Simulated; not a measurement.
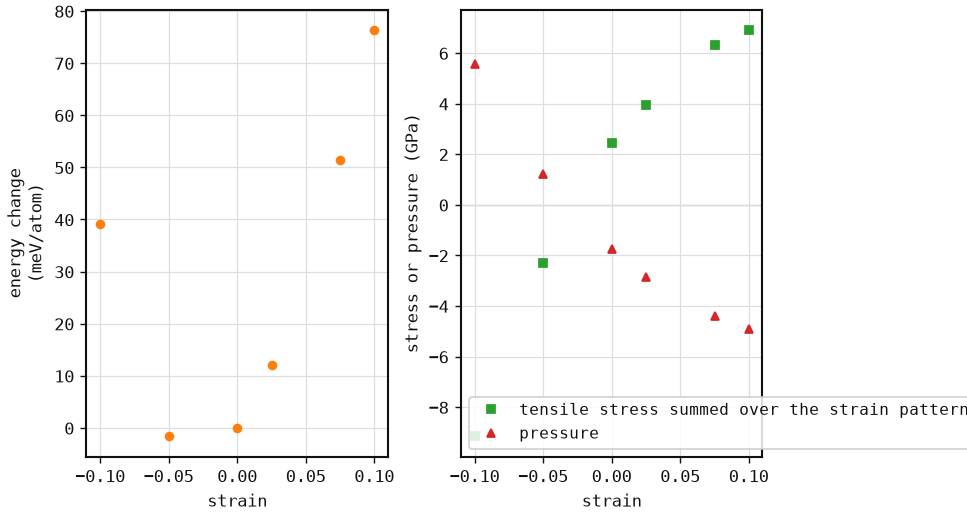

Plotted: energy change, tensile stress summed over the strain pattern and pressure against strain for GaSb, space group Immm (No. 71).

Structure:
```xyz
2
Lattice="-1.5559 2.6750 2.8933 1.5559 -2.6750 2.8933 1.5559 2.6750 -2.8933" Properties=species:S:1:pos:R:3 pbc="T T T"
Ga    0.0000    0.0000    0.0000
Sb    0.0000    0.0000    2.8933
```

Method: homogeneous strain of a crystal along one Voigt pattern with engineering shear, fractional coordinates fixed, by plane-wave density functional theory with PAW datasets, free energies less that of the undisturbed cell, pressure positive in compression; scalar-relativistic. Level: r2SCAN, no spin polarisation.

- wave cutoff: 500 eV
- k mesh: 18×18×18
- occupations: Gaussian
- smearing width: 0.15 eV
- k shift: (0, 0, 0) (mesh steps)
- start: as given
- strain pattern: (0, 1, 0, 0, 0, 0) (xx yy zz yz xz xy with engineering shear)

Is the starting structure at a minimum along this coordinate?

No: the energy falls towards negative values, so the start isn't a stationary minimum along this path.

At which strain is the energy change least?

The lowest computed point is at strain −0.050 (−1.61 meV/atom), and no other minimum shows.

Note: reference crystal is not relaxed.

The computed values:

| strain | energy change (meV/atom) | tensile stress summed over the strain pattern (GPa) | pressure (GPa) |
| --- | --- | --- | --- |
| −0.100 | 39.06 | −9.2 | 5.6 |
| −0.050 | −1.61 | −2.3 | 1.2 |
| 0.000 | 0.00 | 2.4 | −1.8 |
| 0.025 | 12.11 | 3.9 | −2.8 |
| 0.075 | 51.41 | 6.3 | −4.4 |
| 0.100 | 76.29 | 6.9 | −4.9 |

Cost: 6 of the runs behind this (r2SCAN single point; inputs of 2 atoms) took 56 to 93 s of wall time each (median 66 s), on one thread of AMD EPYC 7R43 (Zen 3). Launch command: `dft run input.yaml --threads 1 --pin off --max-ram 2560MiB --backend cpu --events-out ev --progress --plain --runs-dir out`. The hosts were shared, so the times are rough. The program was a development build.
